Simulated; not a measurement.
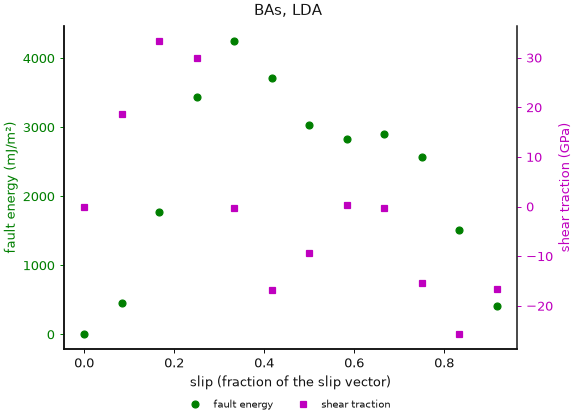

Plotted: fault energy and shear traction against slip for BAs, space group F-43m (No. 216).

Cell as given: a = 3.378 Å, b = 3.378 Å, c = 8.274 Å, α = 90.00°, β = 90.00°, γ = 60.00°; 6 atoms.

How it was computed, with an electronic-structure code: rigid slide of a crystal across a plane by tilting cell vector c, one fault a cell, unrelaxed, by plane-wave density functional theory with PAW datasets, free energies less that of the undisturbed cell; scalar-relativistic. Level: LDA, no spin polarisation.

wave cutoff 420 eV; k mesh 9×9×4; occupations Gaussian; smearing width 0.05 eV; k shift (0, 0, 0) (mesh steps); start as given; height of the cut 0 (fraction of cell vector c); slip vector (1, 1) (multiples of cell vectors a and b).

Give the values behind the plot as a table.

```
slip (fraction of the slip vector)  fault energy (mJ/m²)  shear traction (GPa)
                            0.0000                   0.0                  0.00
                            0.0833                 449.7                 18.68
                            0.1667                1773.4                 33.44
                            0.2500                3440.1                 29.93
                            0.3333                4254.2                 -0.19
                            0.4167                3707.8                -16.89
                            0.5000                3030.9                 -9.26
                            0.5833                2835.7                  0.37
                            0.6667                2904.4                 -0.37
                            0.7500                2572.5                -15.42
                            0.8333                1508.5                -25.74
                            0.9167                 416.0                -16.67
```

Keep in mind: gap closes along the scan on a mesh chosen for the insulator; odd k mesh can miss points on the zone edge; reference crystal is not relaxed.

Cost: 12 of the runs behind this (LDA single point; inputs of 6 atoms) needed 8.3 to 23 s of wall time each (median 22 s), on 2 threads of Intel Xeon at 2.5 GHz (Skylake/Cascade Lake). Launch command: `dft run input.yaml --threads 2 --pin off --max-ram 5120MiB --backend cpu --events-out ev --progress --plain --runs-dir out`. The hosts were shared, and the program was a development build.
